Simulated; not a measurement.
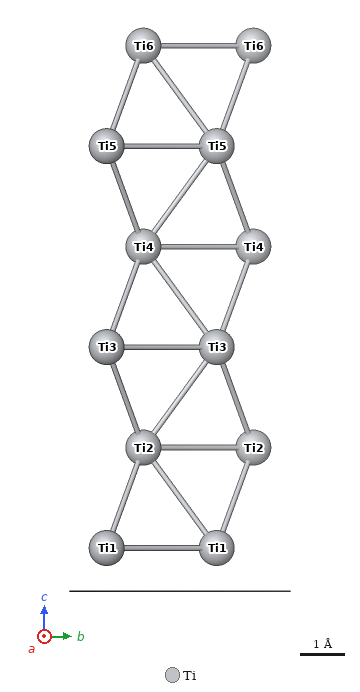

The starting point is a (0 0 1) slab of Ti as cut from the relaxed bulk. The picture is a ball-and-stick view of the 2 × 2 repeat of the cell, outlined in the plane, without the vacuum, seen along the a axis.

These are results of an electronic-structure code, DFT PBE, scalar-relativistic, plane waves, PAW, not measurements. Set-up: plane-wave cutoff 420 eV; occupations gaussian; smearing width 0.1 eV; no spin polarisation. The k-mesh is chosen for each cell (12×12×8, 12×12×1).

The variant: The atoms of the slab are relaxed at the bulk's in-plane cell.

**What is the effect?**

The surface energy (mean of the two faces) falls from 2.10 to 1.98 J/m². The top spacing, between the Ti and Ti planes, goes from 2.32 to 2.16 Å (−7.1 %), the bottom one (Ti to Ti) from 2.32 to 2.16 Å (−7.1 %). The work function of the top face goes from 4.46 to 4.40 eV. The cell stays as it was. The largest moves relative to the structure's centre, 0.12 Å, are those of Ti1 and Ti6. Ti1 goes along the normal (+c). Among the bonded contacts that change: Ti–Ti 2.878 → 2.747 to 2.932 Å.

The changed structure in the same view:

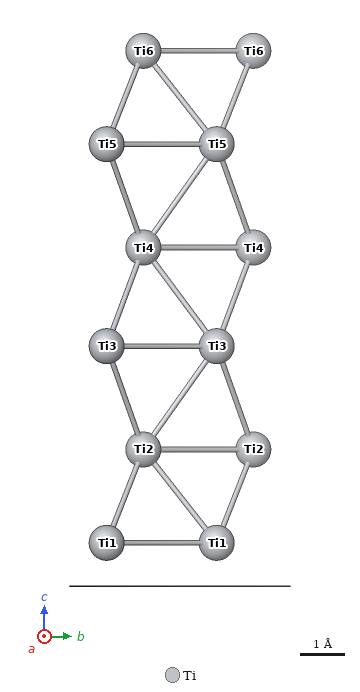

Wall times, where recorded: PBE single point (2 runs, 2 to 6 atoms), 0.49 to 2.9 s each; PBE relaxation (6 atoms), 8.4 s. They ran on 4 threads of Intel Xeon 6975P-C (Granite Rapids). Each time covers all that its run computed. The hosts were shared with other jobs. The program was a development build.
